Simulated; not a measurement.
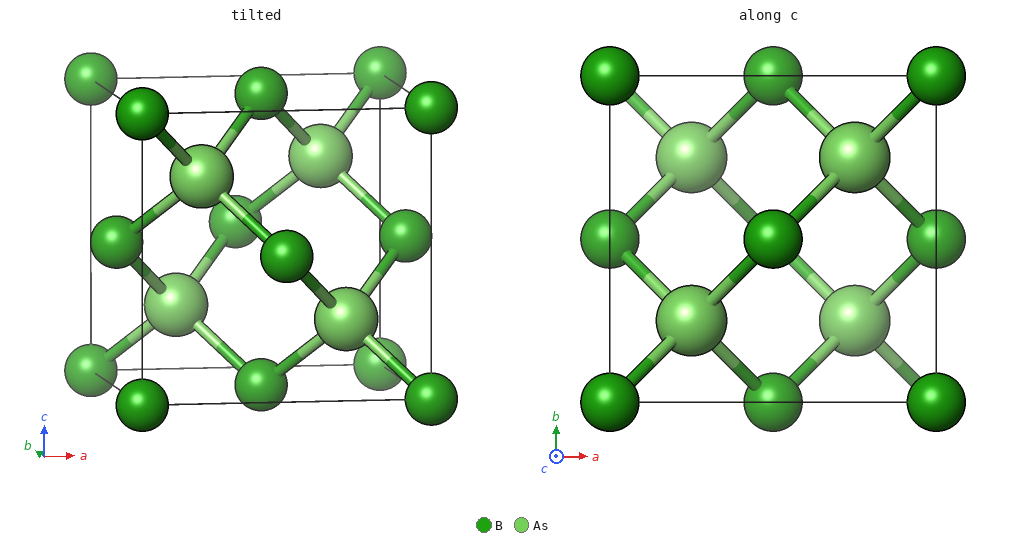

This ball-and-stick model is shown slightly off an axis and along the c axis. One conventional unit cell is framed, with atoms on its boundary repeated. Cell: a = 4.81 Å, b = 4.81 Å, c = 4.81 Å, α = 90.00°, β = 90.00°, γ = 90.00°.

The cell started as a structure as deposited in the Crystallography Open Database. Earlier steps of the study may have refined or changed the cell and positions. It was the input of a calculation with the program.

### Describe the crystal.

The structure is one of BAs. Its lattice is face-centred cubic, its space group F-43m (No. 216). Prototype: zinc blende (sphalerite type). With Z = 4, the cell contains 4 B, 4 As. The coordination shell of B holds four As in a tetrahedral arrangement at about 2.1 Å. Each As atom has four B in a tetrahedral arrangement at about 2.1 Å around it. The bonds build a three-dimensional framework.

Theory: DFT PBE, scalar-relativistic, plane waves, PAW. Numerical settings: plane-wave cutoff 420 eV, k-points about 0.23 Å⁻¹ apart, Gaussian smearing of 0.02 eV, no spin polarisation.

### Is it a metal or an insulator at this level of theory?

A semiconductor at this level, with a gap of 1.20 eV, indirect.

### What charge does Bader's analysis assign to each element?

B +0.12 e; As -0.12 e.

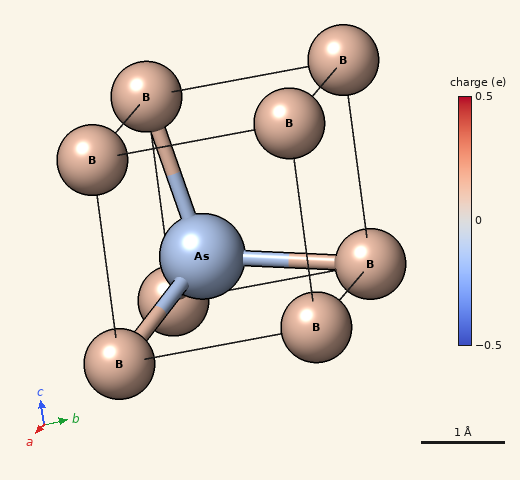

The atoms coloured by those charges. The run's cell of 2 atoms is drawn, so axes and origin can differ from the first picture.

### Is this the optimised geometry for these settings?

Yes. All forces vanish to within 0.01 eV/Å. The pressure is 0.0 GPa, close to zero.

The PBE single point behind this (2 atoms in its input) took 81 s (wall time) on one thread of Intel Xeon at 2.5 GHz (Skylake/Cascade Lake), with a peak memory of 0.33 GiB. The command was `dft run input.yaml --threads 1 --pin off --max-ram 2560MiB --backend cpu --events-out ev --progress --plain --runs-dir out`. The host was shared, and the program was a development build.
